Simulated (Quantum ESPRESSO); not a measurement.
**Single-point calculation of HgSe**

The run: single-point calculation of HgSe (Fm-3m, 2 atoms in the cell). Method and program: Kohn-Sham DFT of a periodic cell, PBEsol, GBRV 1.5 PBEsol, no spin polarisation (Quantum ESPRESSO 7.5).

The structure derives from a Materials Project entry. The volume is scaled by 0.98.

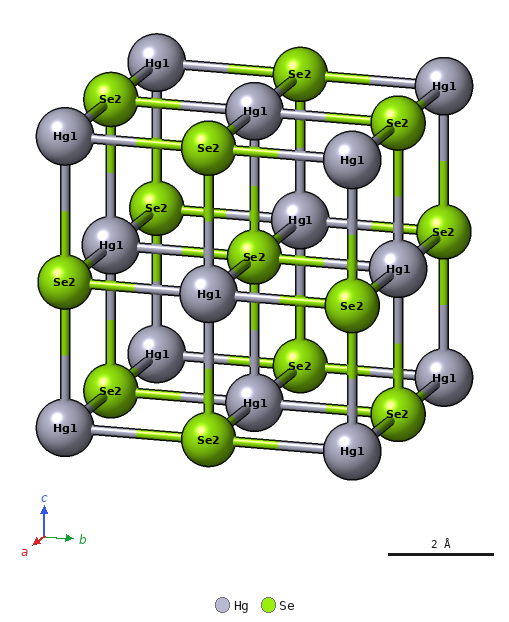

Figure 1. The input geometry (ball-and-stick view of the cell 4 times as large as that of the calculation, set on its symmetry axes, seen slightly off an axis; atoms are numbered from 1 in the order of the input). Near neighbours in the crystal (not all of them lie inside the picture): Hg has 6 Se at 2.89 Å; Se has 6 Hg at 2.89 Å.

**The input**
```
&CONTROL
  calculation = 'scf'
  prefix = 'pwscf'
  outdir = './tmp'
  pseudo_dir = './pseudo'
  tprnfor = .true.
  tstress = .true.
  disk_io = 'nowf'
/
&SYSTEM
  ibrav = 0
  nat = 2
  ntyp = 2
  ecutwfc = 45
  ecutrho = 360
  nbnd = 15
  occupations = 'smearing'
  smearing = 'fd'
  degauss = 0.00367493
/
&ELECTRONS
  conv_thr = 4d-10
  electron_maxstep = 120
  mixing_beta = 0.5
/
ATOMIC_SPECIES
Hg   200.5920 hg_pbesol_v1.uspp.F.UPF
Se    78.9710 se_pbesol_v1.uspp.F.UPF
CELL_PARAMETERS angstrom
   0.0000000000    2.8851173723    2.8851173723
   2.8851173723    0.0000000000    2.8851173723
   2.8851173723    2.8851173723    0.0000000000
ATOMIC_POSITIONS crystal
Hg     0.0000000000    0.0000000000    0.0000000000
Se     0.5000000000    0.5000000000    0.5000000000
K_POINTS automatic
8 8 8 0 0 0
```

Machine: 2 threads of Intel Xeon (Sapphire Rapids), 64 GiB of memory available, shared host.

Launched with:
```bash
OMP_NUM_THREADS=1 mpirun -n 2 pw.x -nk 2 -in pw.in > pw.out
```

**What the program printed**
```
This program is part of the open-source Quantum ESPRESSO suite
     for quantum simulation of materials; please cite
         "P. Giannozzi et al., J. Phys.:Condens. Matter 21 395502 (2009);
         "P. Giannozzi et al., J. Phys.:Condens. Matter 29 465901 (2017);
         "P. Giannozzi et al., J. Chem. Phys. 152 154105 (2020);
          URL
     in publications or presentations arising from this work. More details at

     Message from routine setup:
     using ibrav=0 with symmetry is DISCOURAGED, use correct ibrav instead

     K-points division:     npool     =       2
     Subspace diagonalization in iterative solution of the eigenvalue problem:
     a serial algorithm will be used

     G-vector sticks info
     --------------------
     sticks:   dense  smooth     PW     G-vecs:    dense   smooth      PW
     Sum        1483     745    223                37461    13323    2229

     Using Slab Decomposition

     bravais-lattice index     =            0
     lattice parameter (alat)  =       7.7104  a.u.
     unit-cell volume          =     324.1284 (a.u.)^3
     number of atoms/cell      =            2
     number of atomic types    =            2
     number of electrons       =        18.00
     number of Kohn-Sham states=           15
     kinetic-energy cutoff     =      45.0000  Ry
     charge density cutoff     =     360.0000  Ry
     scf convergence threshold =      4.0E-10
     mixing beta               =       0.5000
     number of iterations used =            8  plain     mixing
     Exchange-correlation= SLA  PW   PSX  PSC
                           (   1   4  10   8   0   0   0)

     celldm(1)=   7.710408  celldm(2)=   0.000000  celldm(3)=   0.000000
     celldm(4)=   0.000000  celldm(5)=   0.000000  celldm(6)=   0.000000

     crystal axes: (cart. coord. in units of alat)
               a(1) = (   0.000000   0.707107   0.707107 )
               a(2) = (   0.707107   0.000000   0.707107 )
               a(3) = (   0.707107   0.707107   0.000000 )

     reciprocal axes: (cart. coord. in units 2 pi/alat)
               b(1) = ( -0.707107  0.707107  0.707107 )
               b(2) = (  0.707107 -0.707107  0.707107 )
               b(3) = (  0.707107  0.707107 -0.707107 )

     PseudoPot. # 1 for Hg read from file:
     hg_pbesol_v1.uspp.F.UPF
     Pseudo is Ultrasoft + core correction, Zval = 12.0
     Generated by new atomic code, or converted to UPF format
     Using radial grid of  985 points,  6 beta functions with:
                l(1) =   0
                l(2) =   0
                l(3) =   1
                l(4) =   1
                l(5) =   2
                l(6) =   2
     Q(r) pseudized with  8 coefficients,  rinner =    2.000   2.000   2.000
                                                       2.000   2.000

     PseudoPot. # 2 for Se read from file:
     se_pbesol_v1.uspp.F.UPF
     Pseudo is Ultrasoft + core correction, Zval =  6.0
     Generated by new atomic code, or converted to UPF format
     Using radial grid of  877 points,  6 beta functions with:
                l(1) =   0
                l(2) =   0
                l(3) =   1
                l(4) =   1
                l(5) =   2
                l(6) =   2
     Q(r) pseudized with  8 coefficients,  rinner =    1.300   1.300   1.300
                                                       1.300   1.300

     atomic species   valence    mass     pseudopotential
     Hg               12.00   200.59200     Hg( 1.00)
     Se                6.00    78.97100     Se( 1.00)

     48 Sym. Ops., with inversion, found

   Cartesian axes

     site n.     atom                  positions (alat units)
         1        Hg     tau(   1) = (   0.0000000   0.0000000   0.0000000  )
         2        Se     tau(   2) = (   0.7071068   0.7071068   0.7071068  )

     number of k points=    29  Fermi-Dirac smearing, width (Ry)=  0.0037
                       cart. coord. in units 2pi/alat
        k(    1) = (   0.0000000   0.0000000   0.0000000), wk =   0.0039062
        k(    2) = (   0.0883883   0.0883883  -0.0883883), wk =   0.0312500
        k(    3) = (   0.1767767   0.1767767  -0.1767767), wk =   0.0312500
        k(    4) = (   0.2651650   0.2651650  -0.2651650), wk =   0.0312500
        k(    5) = (  -0.3535534  -0.3535534   0.3535534), wk =   0.0156250
        k(    6) = (   0.1767767   0.0000000   0.0000000), wk =   0.0234375
        k(    7) = (   0.2651650   0.0883883  -0.0883883), wk =   0.0937500
        k(    8) = (   0.3535534   0.1767767  -0.1767767), wk =   0.0937500
        k(    9) = (  -0.2651650  -0.4419417   0.4419417), wk =   0.0937500
        k(   10) = (  -0.1767767  -0.3535534   0.3535534), wk =   0.0937500
        k(   11) = (  -0.0883883  -0.2651650   0.2651650), wk =   0.0937500
        k(   12) = (   0.0000000  -0.1767767   0.1767767), wk =   0.0468750
        k(   13) = (   0.3535534   0.0000000   0.0000000), wk =   0.0234375
        k(   14) = (   0.4419417   0.0883883  -0.0883883), wk =   0.0937500
        k(   15) = (  -0.1767767  -0.5303301   0.5303301), wk =   0.0937500
        k(   16) = (  -0.0883883  -0.4419417   0.4419417), wk =   0.0937500
        k(   17) = (   0.0000000  -0.3535534   0.3535534), wk =   0.0468750
        k(   18) = (   0.5303301  -0.0000000   0.0000000), wk =   0.0234375
        k(   19) = (  -0.0883883  -0.6187184   0.6187184), wk =   0.0937500
        k(   20) = (   0.0000000  -0.5303301   0.5303301), wk =   0.0468750
        k(   21) = (  -0.7071068   0.0000000   0.0000000), wk =   0.0117188
        k(   22) = (   0.3535534   0.1767767   0.0000000), wk =   0.0937500
        k(   23) = (  -0.2651650  -0.4419417   0.6187184), wk =   0.1875000
        k(   24) = (  -0.1767767  -0.3535534   0.5303301), wk =   0.0937500
        k(   25) = (  -0.1767767  -0.5303301   0.7071068), wk =   0.0937500
        k(   26) = (  -0.0883883  -0.4419417   0.6187184), wk =   0.1875000
        k(   27) = (   0.0000000  -0.3535534   0.5303301), wk =   0.0937500
        k(   28) = (  -0.7071068   0.1767767  -0.0000000), wk =   0.0468750
        k(   29) = (  -0.7071068   0.3535534   0.0000000), wk =   0.0234375

     Dense  grid:    37461 G-vectors     FFT dimensions: (  48,  48,  48)

     Smooth grid:    13323 G-vectors     FFT dimensions: (  36,  36,  36)

     Initial potential from superposition of free atoms

     starting charge      17.9999, renormalised to      18.0000
     Starting wfcs are   13 randomized atomic wfcs +    2 random wfcs

     Self-consistent Calculation

     iteration #  1     ecut=    45.00 Ry     beta= 0.50
     Davidson diagonalization with overlap
     ethr =  1.00E-02,  avg # of iterations =  4.8

     Threshold (ethr) on eigenvalues was too large:
     Diagonalizing with lowered threshold

     Davidson diagonalization with overlap
     ethr =  4.08E-04,  avg # of iterations =  1.9

     total energy              =    -150.81907263 Ry
     estimated scf accuracy    <       0.07089769 Ry

     iteration #  2     ecut=    45.00 Ry     beta= 0.50
     Davidson diagonalization with overlap
     ethr =  3.94E-04,  avg # of iterations =  2.2

     total energy              =    -150.83794302 Ry
     estimated scf accuracy    <       0.01782051 Ry

     iteration #  3     ecut=    45.00 Ry     beta= 0.50
     Davidson diagonalization with overlap
     ethr =  9.90E-05,  avg # of iterations =  2.2

     total energy              =    -150.84121905 Ry
     estimated scf accuracy    <       0.00080082 Ry

     iteration #  4     ecut=    45.00 Ry     beta= 0.50
     Davidson diagonalization with overlap
     ethr =  4.45E-06,  avg # of iterations =  5.4

     total energy              =    -150.84129554 Ry
     estimated scf accuracy    <       0.00004243 Ry

     iteration #  5     ecut=    45.00 Ry     beta= 0.50
     Davidson diagonalization with overlap
     ethr =  2.36E-07,  avg # of iterations =  3.9

     total energy              =    -150.84131558 Ry
     estimated scf accuracy    <       0.00000217 Ry

     iteration #  6     ecut=    45.00 Ry     beta= 0.50
     Davidson diagonalization with overlap
     ethr =  1.21E-08,  avg # of iterations =  4.0

     total energy              =    -150.84131671 Ry
     estimated scf accuracy    <       0.00000122 Ry

     iteration #  7     ecut=    45.00 Ry     beta= 0.50
     Davidson diagonalization with overlap
     ethr =  6.77E-09,  avg # of iterations =  2.0

     total energy              =    -150.84131701 Ry
     estimated scf accuracy    <          2.1E-09 Ry

     iteration #  8     ecut=    45.00 Ry     beta= 0.50
     Davidson diagonalization with overlap
     ethr =  1.18E-11,  avg # of iterations =  8.6

     total energy              =    -150.84131704 Ry
     estimated scf accuracy    <          7.9E-09 Ry

     iteration #  9     ecut=    45.00 Ry     beta= 0.50
     Davidson diagonalization with overlap
     ethr =  1.18E-11,  avg # of iterations =  2.1

     End of self-consistent calculation

          k = 0.0000 0.0000 0.0000 (  1639 PWs)   bands (ev):

    -5.3833   1.6651   1.6651   1.6888   1.6888   1.6888   6.5716   7.0059
     7.0059   7.0059  17.2164  17.2166  17.6560  17.6561  17.6561

          k = 0.0884 0.0884-0.0884 (  1660 PWs)   bands (ev):

    -5.2643   1.5880   1.5880   1.6576   1.7231   1.7231   5.1196   7.1723
     7.1723   8.5030  15.3187  16.2410  16.2410  17.3713  17.8322

          k = 0.1768 0.1768-0.1768 (  1642 PWs)   bands (ev):

    -4.9472   1.4097   1.4097   1.5074   1.8139   1.8139   3.7925   7.5855
     7.5855   9.9305  13.5603  14.7078  14.7078  17.3716  18.5334

          k = 0.2652 0.2652-0.2652 (  1646 PWs)   bands (ev):

    -4.5718   1.1520   1.2469   1.2469   1.9079   1.9079   3.0756   8.0366
     8.0366  10.6577  12.6016  13.5403  13.5403  18.2445  19.6143

          k =-0.3536-0.3536 0.3536 (  1676 PWs)   bands (ev):

    -4.3914   0.9176   1.1833   1.1833   1.9478   1.9478   2.9008   8.2451
     8.2451  10.7270  12.4273  13.0899  13.0899  19.3363  20.3920

          k = 0.1768 0.0000 0.0000 (  1647 PWs)   bands (ev):

    -5.2300   1.4829   1.6583   1.6853   1.7184   1.7184   5.2192   6.8565
     6.8565   9.0794  14.8142  15.8969  16.3678  16.3678  19.3011

          k = 0.2652 0.0884-0.0884 (  1652 PWs)   bands (ev):

    -4.9940   1.3138   1.5827   1.6037   1.7691   1.8204   4.2661   6.8850
     7.1431  10.0914  13.2709  14.9244  15.7379  16.8030  19.1053

          k = 0.3536 0.1768-0.1768 (  1660 PWs)   bands (ev):

    -4.6554   1.1783   1.4030   1.4433   1.8514   1.9204   3.3492   7.2273
     7.4967  10.4677  12.3515  14.5518  14.7015  17.4043  19.6200

          k =-0.2652-0.4419 0.4419 (  1657 PWs)   bands (ev):

    -4.4124   1.0769   1.2586   1.2855   1.9284   1.9575   2.9660   7.3682
     7.7384  10.6697  11.8872  13.8225  14.6413  18.4763  20.5640

          k =-0.1768-0.3536 0.3536 (  1643 PWs)   bands (ev):

    -4.4616   1.0660   1.2172   1.3916   1.9146   1.9502   3.0510   6.9536
     8.1496  11.2707  11.5664  13.4627  14.6881  18.9067  19.2945

          k =-0.0884-0.2652 0.2652 (  1644 PWs)   bands (ev):

    -4.7598   1.2643   1.2912   1.5547   1.8246   1.8998   3.5839   6.6287
     8.1315  10.8690  12.4579  13.9143  14.6994  18.1192  18.5974

          k = 0.0000-0.1768 0.1768 (  1650 PWs)   bands (ev):

    -5.0843   1.4409   1.4938   1.6342   1.7465   1.8037   4.4246   6.6849
     7.6953   9.6657  14.1274  15.0454  15.0972  17.4890  18.5061

          k = 0.3536 0.0000 0.0000 (  1636 PWs)   bands (ev):

    -4.8815   1.2603   1.5852   1.7346   1.8161   1.8161   4.5487   6.4184
     6.4184   9.4977  13.7137  14.8774  16.4030  16.4030  21.2101

          k = 0.4419 0.0884-0.0884 (  1659 PWs)   bands (ev):

    -4.6644   1.3278   1.5441   1.6346   1.8845   1.9326   3.9166   6.3788
     6.4335   8.6622  14.0967  14.8179  16.2138  17.1035  21.4346

          k =-0.1768-0.5303 0.5303 (  1651 PWs)   bands (ev):

    -4.4587   1.4128   1.4603   1.5295   1.9597   1.9829   3.2607   5.9878
     6.7763   8.9344  13.5878  15.4368  15.4945  17.7810  21.0413

          k =-0.0884-0.4419 0.4419 (  1652 PWs)   bands (ev):

    -4.3968   1.2373   1.3153   1.6127   1.9484   2.0047   3.2451   5.4751
     7.4490   9.8009  13.1069  14.5579  15.3945  18.7643  19.4637

          k = 0.0000-0.3536 0.3536 (  1658 PWs)   bands (ev):

    -4.5278   1.1466   1.2548   1.6065   1.8776   1.9810   3.4984   5.6473
     8.0609  10.8760  12.3425  13.8954  14.7926  18.4239  20.6847

          k = 0.5303-0.0000 0.0000 (  1652 PWs)   bands (ev):

    -4.5998   1.5127   1.6784   1.7844   1.9618   1.9618   4.2215   5.8880
     5.8880   6.9966  14.3026  16.0490  17.3046  17.3046  22.0586

          k =-0.0884-0.6187 0.6187 (  1650 PWs)   bands (ev):

    -4.4994   1.4996   1.6977   1.8976   2.0170   2.1953   3.8236   4.9786
     5.9648   7.2564  14.2382  16.4152  17.1623  17.7770  21.7662

          k = 0.0000-0.5303 0.5303 (  1666 PWs)   bands (ev):

    -4.4156   1.4570   1.5033   1.8009   1.9963   2.1966   3.7324   4.3583
     6.5715   8.4742  14.1310  16.0381  16.1086  17.5576  20.2474

          k =-0.7071 0.0000 0.0000 (  1660 PWs)   bands (ev):

    -4.5148   1.4829   1.8052   2.0416   2.0416   2.5000   3.6841   5.6423
     5.6423   5.8042  14.1184  17.2055  18.0132  18.0132  23.1488

          k = 0.3536 0.1768 0.0000 (  1654 PWs)   bands (ev):

    -4.7623   1.2234   1.4777   1.5858   1.8311   1.9078   3.8877   6.2046
     7.4951  10.1292  12.9864  14.6490  15.1298  17.3152  20.4735

          k =-0.2652-0.4419 0.6187 (  1641 PWs)   bands (ev):

    -4.5070   1.2276   1.3322   1.5487   1.9054   1.9777   3.3592   6.0531
     7.3430  10.1878  12.6529  14.7591  14.9582  18.1435  20.5689

          k =-0.1768-0.3536 0.5303 (  1644 PWs)   bands (ev):

    -4.3929   1.1973   1.3851   1.4737   1.9634   1.9739   3.0862   6.2323
     6.9802  10.4003  12.3229  14.6842  15.3413  19.1719  19.1786

          k =-0.1768-0.5303 0.7071 (  1654 PWs)   bands (ev):

    -4.5209   1.5336   1.5377   1.5838   1.9651   2.0324   3.7493   5.6468
     6.0543   8.5060  14.4696  14.6590  16.4815  17.9237  21.4567

          k =-0.0884-0.4419 0.6187 (  1655 PWs)   bands (ev):

    -4.4128   1.3790   1.5502   1.6894   2.0075   2.1706   3.5459   5.0764
     5.8301   9.4244  13.7889  15.0884  15.9254  18.6167  20.3172

          k = 0.0000-0.3536 0.5303 (  1651 PWs)   bands (ev):

    -4.4054   1.2738   1.4649   1.6357   1.9732   2.0838   3.5284   5.0341
     6.5146  10.1692  12.9724  15.1532  15.3728  19.1491  19.2560

          k =-0.7071 0.1768-0.0000 (  1648 PWs)   bands (ev):

    -4.4562   1.5173   1.5991   1.8780   2.0417   2.4016   4.0407   4.4323
     5.3926   8.0755  14.3880  15.9142  16.5423  18.5960  21.2753

          k =-0.7071 0.3536 0.0000 (  1648 PWs)   bands (ev):

    -4.3946   1.3487   1.6450   1.6450   2.0418   2.3442   4.1215   4.7576
     4.7576  10.0520  13.6308  15.2799  15.2799  19.9052  19.9052

     the Fermi energy is     8.1175 ev

!    total energy              =    -150.84131704 Ry
     estimated scf accuracy    <          8.0E-11 Ry
     smearing contrib. (-TS)   =      -0.00079628 Ry
     internal energy E=F+TS    =    -150.84052076 Ry

     The total energy is F=E-TS. E is the sum of the following terms:
     one-electron contribution =     -14.37061916 Ry
     hartree contribution      =      21.68310173 Ry
     xc contribution           =     -68.07761855 Ry
     ewald contribution        =     -90.07538478 Ry

     convergence has been achieved in   9 iterations

     Forces acting on atoms (cartesian axes, Ry/au):

     atom    1 type  1   force =     0.00000000    0.00000000    0.00000000
     atom    2 type  2   force =     0.00000000    0.00000000    0.00000000

     Total force =     0.000000     Total SCF correction =     0.000000

     Computing stress (Cartesian axis) and pressure

          total   stress  (Ry/bohr**3)                   (kbar)     P=      -31.61
  -0.00021491  -0.00000000  -0.00000000          -31.61       -0.00       -0.00
   0.00000000  -0.00021491  -0.00000000            0.00      -31.61       -0.00
  -0.00000000  -0.00000000  -0.00021491           -0.00       -0.00      -31.61

=------------------------------------------------------------------------------=
   JOB DONE.
=------------------------------------------------------------------------------=
```

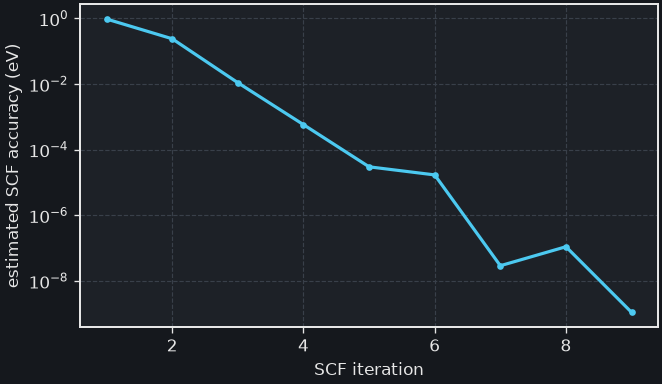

Figure 2. Convergence of the self-consistent field: estimated SCF accuracy against the iteration. The field takes 9 iterations in all.

**Summary**

- outcome: converged
- space group (tolerance 0.01 Å): Fm-3m (225)
- electrons treated: 18
- free energy: −2052.3007 eV
- Fermi energy: 8.117 eV
- gap on the k-point mesh: none (metallic)
- pressure: −3.16 GPa
- largest force (length of the vector): under 0.001 eV/Å
- wall time: 12 s (CPU time 23 s)
- peak memory: 0.26 GiB

Spin–orbit coupling is left out, which matters for Hg.
